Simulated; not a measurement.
## Run report: Y2C3, field-gradient calculation (part 2 of 2)

Y2C3 (I-43d, 20 atoms in the cell); DFT, PBE, plane waves, PAW, spin-polarised; cutoff 420 eV, 6×6×6 k-mesh, Fermi–Dirac smearing of 0.05 eV, collinear spins. The structure derives from a Materials Project entry. Some settings of this run were made unusual or wrong on purpose.

Geometry of the input (Å; fractional positions):
```
-4.1200  4.1200  4.1200
4.1200  -4.1200  4.1200
4.1200  4.1200  -4.1200
Y  0.6005  0.6005  0.6005
Y  0.5000  0.0000  0.3995
Y  -0.0000  0.3995  0.5000
Y  0.3995  0.5000  -0.0000
Y  -0.0000  0.8995  0.5000
Y  0.8995  0.5000  -0.0000
Y  0.5000  0.0000  0.8995
Y  0.1005  0.1005  0.1005
C  0.7942  0.0442  0.7500
C  0.9558  0.2058  0.7500
C  0.2500  0.5442  0.2942
C  0.2942  0.2500  0.5442
C  0.7500  0.9558  0.2058
C  0.2058  0.7500  0.9558
C  0.7058  0.4558  0.2500
C  0.4558  0.2500  0.7058
C  0.5442  0.2942  0.2500
C  0.2500  0.7058  0.4558
C  0.7500  0.7942  0.0442
C  0.0442  0.7500  0.7942
```

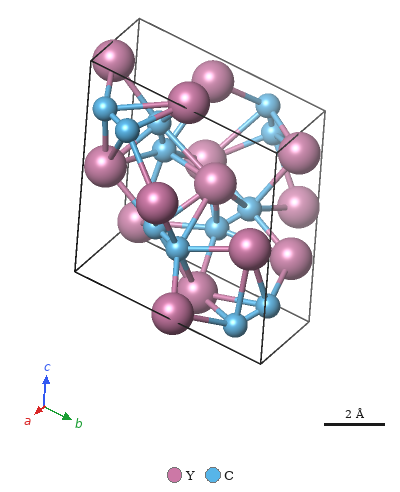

**Figure 1.** The input geometry (ball-and-stick view of the cell of the calculation, seen slightly off an axis).

**Output, continued**
```
--- PAW observables at the nuclei: V_zz in 10²¹ V/m², potentials from the cell's mean, atoms counted from 1 ---
  atom   1  Y  V_zz =    -6.209063   η = 0.0000   by run symmetry: allowed
            electrostatic potential = -5717.760336 V   contact ρ = 443886.539882 e/Å³   contact ρ_s (e/Å³): all electrons -0.000002, valence -0.000002
  atom   2  Y  V_zz =    -6.209063   η = 0.0000   by run symmetry: allowed
            electrostatic potential = -5717.760336 V   contact ρ = 443886.539882 e/Å³   contact ρ_s (e/Å³): all electrons -0.000002, valence -0.000002
  atom   3  Y  V_zz =    -6.209063   η = 0.0000   by run symmetry: allowed
            electrostatic potential = -5717.760336 V   contact ρ = 443886.539882 e/Å³   contact ρ_s (e/Å³): all electrons -0.000002, valence -0.000002
  atom   4  Y  V_zz =    -6.209063   η = 0.0000   by run symmetry: allowed
            electrostatic potential = -5717.760336 V   contact ρ = 443886.539882 e/Å³   contact ρ_s (e/Å³): all electrons -0.000002, valence -0.000002
  atom   5  Y  V_zz =    -6.209063   η = 0.0000   by run symmetry: allowed
            electrostatic potential = -5717.760336 V   contact ρ = 443886.539882 e/Å³   contact ρ_s (e/Å³): all electrons -0.000002, valence -0.000002
  atom   6  Y  V_zz =    -6.209063   η = 0.0000   by run symmetry: allowed
            electrostatic potential = -5717.760336 V   contact ρ = 443886.539882 e/Å³   contact ρ_s (e/Å³): all electrons -0.000002, valence -0.000002
  atom   7  Y  V_zz =    -6.209063   η = 0.0000   by run symmetry: allowed
            electrostatic potential = -5717.760336 V   contact ρ = 443886.539882 e/Å³   contact ρ_s (e/Å³): all electrons -0.000002, valence -0.000002
  atom   8  Y  V_zz =    -6.209063   η = 0.0000   by run symmetry: allowed
            electrostatic potential = -5717.760336 V   contact ρ = 443886.539882 e/Å³   contact ρ_s (e/Å³): all electrons -0.000002, valence -0.000002
  atom   9  C  V_zz =    -4.026241   η = 0.4153   by run symmetry: allowed
            electrostatic potential = -419.657769 V   contact ρ = 869.604989 e/Å³   contact ρ_s (e/Å³): all electrons +0.000000, valence +0.000001
  atom  10  C  V_zz =    -4.026241   η = 0.4153   by run symmetry: allowed
            electrostatic potential = -419.657769 V   contact ρ = 869.604989 e/Å³   contact ρ_s (e/Å³): all electrons +0.000000, valence +0.000001
  atom  11  C  V_zz =    -4.026241   η = 0.4153   by run symmetry: allowed
            electrostatic potential = -419.657769 V   contact ρ = 869.604989 e/Å³   contact ρ_s (e/Å³): all electrons +0.000000, valence +0.000001
  atom  12  C  V_zz =    -4.026241   η = 0.4153   by run symmetry: allowed
            electrostatic potential = -419.657769 V   contact ρ = 869.604989 e/Å³   contact ρ_s (e/Å³): all electrons +0.000000, valence +0.000001
  atom  13  C  V_zz =    -4.026241   η = 0.4153   by run symmetry: allowed
            electrostatic potential = -419.657769 V   contact ρ = 869.604989 e/Å³   contact ρ_s (e/Å³): all electrons +0.000000, valence +0.000001
  atom  14  C  V_zz =    -4.026241   η = 0.4153   by run symmetry: allowed
            electrostatic potential = -419.657769 V   contact ρ = 869.604989 e/Å³   contact ρ_s (e/Å³): all electrons +0.000000, valence +0.000001
  atom  15  C  V_zz =    -4.026241   η = 0.4153   by run symmetry: allowed
            electrostatic potential = -419.657769 V   contact ρ = 869.604989 e/Å³   contact ρ_s (e/Å³): all electrons +0.000000, valence +0.000001
  atom  16  C  V_zz =    -4.026241   η = 0.4153   by run symmetry: allowed
            electrostatic potential = -419.657769 V   contact ρ = 869.604989 e/Å³   contact ρ_s (e/Å³): all electrons +0.000000, valence +0.000001
  atom  17  C  V_zz =    -4.026241   η = 0.4153   by run symmetry: allowed
            electrostatic potential = -419.657769 V   contact ρ = 869.604989 e/Å³   contact ρ_s (e/Å³): all electrons +0.000000, valence +0.000001
  atom  18  C  V_zz =    -4.026241   η = 0.4153   by run symmetry: allowed
            electrostatic potential = -419.657769 V   contact ρ = 869.604989 e/Å³   contact ρ_s (e/Å³): all electrons +0.000000, valence +0.000001
  atom  19  C  V_zz =    -4.026241   η = 0.4153   by run symmetry: allowed
            electrostatic potential = -419.657769 V   contact ρ = 869.604989 e/Å³   contact ρ_s (e/Å³): all electrons +0.000000, valence +0.000001
  atom  20  C  V_zz =    -4.026241   η = 0.4153   by run symmetry: allowed
            electrostatic potential = -419.657769 V   contact ρ = 869.604989 e/Å³   contact ρ_s (e/Å³): all electrons +0.000000, valence +0.000001
--- Band table (eV; the first three rows and the last of 32) ---
  k-point 0 ↑: bands = ["-30.0387", "-29.9680", "-29.9637", "-29.9637", "-29.9637", "-29.9516", "-29.9516", "-29.9516", "-10.5267", "-10.5267", "-10.4961", "-10.4961", "-10.4961", "-10.3651", "-10.1491", "-10.1491", "-10.1491", "-10.1108", "-10.1108", "-10.0665", "-10.0665", "-10.0665", "-9.9473", "-9.9473", "-9.9473", "-9.9044", "-9.8962", "-9.8962", "-9.8962", "-9.8251", "-9.8251", "-9.8251", "-3.0020", "-2.3883", "-2.3883", "-2.3883", "-2.3229", "-2.3229", "4.4638", "4.4638", "4.4638", "5.1894", "5.7957", "5.7957", "6.9197", "7.0036", "7.0036", "7.0036", "7.3603", "7.3603", "7.3603", "7.7070", "7.7070", "7.7070", "8.1429", "8.1429", "8.2260", "8.2260", "8.2260", "8.6993", "8.6993", "8.6993", "11.1694", "11.1694", "11.1694", "12.2933", "12.2933", "12.2933", "12.5024", "12.6220", "12.6220", "12.7517", "12.7517", "12.7517", "13.7608", "13.7608", "13.7608", "14.3105", "14.3105", "14.8131", "14.8131", "14.8131", "16.1519", "16.1519", "16.1519", "16.5559", "16.6293", "16.6293", "16.8100", "16.8100", "16.8100", "17.3394", "17.3394", "17.3394", "17.6205", "17.6205"]
  k-point 1 ↑: bands = ["-30.0342", "-29.9719", "-29.9693", "-29.9674", "-29.9626", "-29.9512", "-29.9481", "-29.9480", "-10.5211", "-10.5096", "-10.4759", "-10.4710", "-10.4583", "-10.3526", "-10.2327", "-10.1710", "-10.1462", "-10.1021", "-10.0888", "-10.0824", "-10.0663", "-10.0418", "-9.9503", "-9.9449", "-9.9399", "-9.9277", "-9.9132", "-9.9015", "-9.8988", "-9.8498", "-9.8280", "-9.8275", "-2.9344", "-2.4181", "-2.4023", "-2.3899", "-2.3362", "-2.3074", "4.5161", "4.5188", "4.5498", "5.1123", "5.7601", "5.7609", "6.7214", "6.9418", "6.9641", "7.0592", "7.3166", "7.3644", "7.3802", "7.6538", "7.6956", "7.8092", "7.9338", "8.0646", "8.1432", "8.4405", "8.5813", "8.6561", "8.6608", "8.7003", "11.0525", "11.2329", "11.2903", "12.0555", "12.1004", "12.1592", "12.1636", "12.6517", "12.7216", "12.7960", "13.0098", "13.3906", "13.6154", "13.6287", "13.6573", "14.5897", "14.6534", "14.9901", "15.1222", "15.2754", "15.8546", "15.9545", "16.1038", "16.3450", "16.4579", "16.6101", "16.8058", "16.9686", "17.0139", "17.1316", "17.1986", "17.3312", "17.4854", "17.4906"]
  k-point 2 ↑: bands = ["-30.0218", "-29.9863", "-29.9736", "-29.9725", "-29.9595", "-29.9524", "-29.9435", "-29.9434", "-10.4865", "-10.4806", "-10.4254", "-10.3988", "-10.3854", "-10.3256", "-10.2949", "-10.2124", "-10.1792", "-10.1680", "-10.1251", "-10.0748", "-10.0323", "-10.0069", "-9.9860", "-9.9675", "-9.9567", "-9.9502", "-9.9265", "-9.9051", "-9.9039", "-9.8764", "-9.8332", "-9.8316", "-2.7638", "-2.4513", "-2.4424", "-2.4116", "-2.3622", "-2.3080", "4.6479", "4.6655", "4.7380", "4.9584", "5.6714", "5.6776", "6.4049", "6.6997", "6.8974", "7.0221", "7.2890", "7.4116", "7.4622", "7.6352", "7.7012", "7.8900", "7.9322", "7.9444", "8.2053", "8.5056", "8.6064", "8.6339", "8.7529", "8.8598", "10.9085", "11.1135", "11.4775", "11.8279", "11.9504", "11.9676", "12.1364", "12.6103", "12.6189", "13.0435", "13.0448", "13.4235", "13.9901", "14.0164", "14.3340", "14.8894", "14.9660", "15.3955", "15.4905", "15.5137", "15.5728", "15.7299", "15.9492", "16.0689", "16.2442", "16.5804", "16.6887", "16.8570", "16.9411", "17.0043", "17.1785", "17.3425", "17.3604", "17.4404"]
  k-point 15 ↓: bands = ["-29.9805", "-29.9805", "-29.9805", "-29.9805", "-29.9805", "-29.9805", "-29.9349", "-29.9349", "-10.3738", "-10.3738", "-10.3738", "-10.3738", "-10.3738", "-10.3738", "-10.1835", "-10.1835", "-10.1835", "-10.1835", "-10.1835", "-10.1835", "-9.9890", "-9.9890", "-9.9497", "-9.9497", "-9.9497", "-9.9497", "-9.9414", "-9.9414", "-9.9414", "-9.9414", "-9.9414", "-9.9414", "-2.4578", "-2.4578", "-2.4578", "-2.4578", "-2.4578", "-2.4578", "5.0085", "5.0085", "5.0085", "5.0085", "5.0085", "5.0085", "7.3657", "7.3657", "7.3657", "7.3657", "7.3657", "7.3657", "7.4882", "7.4882", "7.4882", "7.4882", "7.5201", "7.5201", "8.4675", "8.4675", "8.4675", "8.4675", "8.4675", "8.4675", "11.3974", "11.3974", "11.3974", "11.3974", "11.3974", "11.3974", "12.1910", "12.1910", "13.4360", "13.4360", "13.4360", "13.4360", "14.5476", "14.5476", "14.5476", "14.5476", "14.5476", "14.5476", "15.8582", "15.8582", "15.8582", "15.8582", "15.8582", "15.8582", "16.6886", "16.6886", "16.6886", "16.6886", "16.6886", "16.6886", "17.0933", "17.0933", "17.0933", "17.0933"]
--- Löwdin populations: 20 sites ---
  site symbol       q [e]    m [muB]
     0      Y     10.3961    -0.0000
     1      Y     10.3961    -0.0000
     2      Y     10.3961    -0.0000
     3      Y     10.3961    -0.0000
     4      Y     10.3961    -0.0000
     5      Y     10.3961    -0.0000
     6      Y     10.3961    -0.0000
     7      Y     10.3961    -0.0000
     8      C      4.3671     0.0000
     9      C      4.3671     0.0000
    10      C      4.3671     0.0000
    11      C      4.3671     0.0000
    12      C      4.3671     0.0000
    13      C      4.3671     0.0000
    14      C      4.3671     0.0000
    15      C      4.3671     0.0000
    16      C      4.3671     0.0000
    17      C      4.3671     0.0000
    18      C      4.3671     0.0000
    19      C      4.3671     0.0000
  spilling = 0.003134 (of n_electrons = 136.000000)
```

**File populations.tsv**
```
# site	symbol	l	j	q_up	q_dn
# orbitals = lowdin
# n_electrons = 136.000000
# spilling = 0.003134
0	Y	0_4S	-	0.976893	0.976893
0	Y	0_5S	-	0.194164	0.194164
0	Y	1_4P	-	2.984135	2.984135
0	Y	2_4D	-	1.042859	1.042859
1	Y	0_4S	-	0.976893	0.976893
1	Y	0_5S	-	0.194164	0.194164
1	Y	1_4P	-	2.984135	2.984135
1	Y	2_4D	-	1.042859	1.042859
2	Y	0_4S	-	0.976893	0.976893
2	Y	0_5S	-	0.194164	0.194164
2	Y	1_4P	-	2.984135	2.984135
2	Y	2_4D	-	1.042859	1.042859
3	Y	0_4S	-	0.976893	0.976893
3	Y	0_5S	-	0.194164	0.194164
3	Y	1_4P	-	2.984135	2.984135
3	Y	2_4D	-	1.042859	1.042859
4	Y	0_4S	-	0.976893	0.976893
4	Y	0_5S	-	0.194164	0.194164
4	Y	1_4P	-	2.984135	2.984135
4	Y	2_4D	-	1.042859	1.042859
5	Y	0_4S	-	0.976893	0.976893
5	Y	0_5S	-	0.194164	0.194164
5	Y	1_4P	-	2.984135	2.984135
5	Y	2_4D	-	1.042859	1.042859
6	Y	0_4S	-	0.976893	0.976893
6	Y	0_5S	-	0.194164	0.194164
6	Y	1_4P	-	2.984135	2.984135
6	Y	2_4D	-	1.042859	1.042859
7	Y	0_4S	-	0.976893	0.976893
7	Y	0_5S	-	0.194164	0.194164
7	Y	1_4P	-	2.984135	2.984135
7	Y	2_4D	-	1.042859	1.042859
8	C	0_2S	-	0.590224	0.590224
8	C	1_2P	-	1.593317	1.593317
9	C	0_2S	-	0.590224	0.590224
9	C	1_2P	-	1.593317	1.593317
10	C	0_2S	-	0.590224	0.590224
10	C	1_2P	-	1.593317	1.593317
11	C	0_2S	-	0.590224	0.590224
11	C	1_2P	-	1.593317	1.593317
12	C	0_2S	-	0.590224	0.590224
12	C	1_2P	-	1.593317	1.593317
13	C	0_2S	-	0.590224	0.590224
13	C	1_2P	-	1.593317	1.593317
14	C	0_2S	-	0.590224	0.590224
14	C	1_2P	-	1.593317	1.593317
15	C	0_2S	-	0.590224	0.590224
15	C	1_2P	-	1.593317	1.593317
16	C	0_2S	-	0.590224	0.590224
16	C	1_2P	-	1.593317	1.593317
17	C	0_2S	-	0.590224	0.590224
17	C	1_2P	-	1.593317	1.593317
18	C	0_2S	-	0.590224	0.590224
18	C	1_2P	-	1.593317	1.593317
19	C	0_2S	-	0.590224	0.590224
19	C	1_2P	-	1.593317	1.593317
```

**What the run reported**

- outcome: converged
- space group (tolerance 0.01 Å): I-43d (220)
- electrons treated: 136
- free energy: −33806.2707 eV
- Fermi energy: 12.165 eV
- net moment of the cell: 0.00 μB
- integrated absolute moment: 0.00 μB
- pressure: 0.49 GPa
- field gradient V_zz (10²¹ V/m²): Y −6.21, Y −6.21, Y −6.21, Y −6.21, Y −6.21, Y −6.21, Y −6.21, Y −6.21 (the first 8 of 20 sites)
- largest force (length of the vector): 0.209 eV/Å
- hardware: 1 thread of Intel Xeon (Granite Rapids), 144 GiB of memory available, shared host
- wall time: 76 s
- peak memory: 1.1 GiB

The input was spoiled on purpose: a spin that needn't suit the system (`magnetization`). It hardly changed the energy here: the run converged to that of the sound run within 1 meV per atom. The program warns: the field gradients leave out spin–orbit coupling; starting moments were lost or changed.
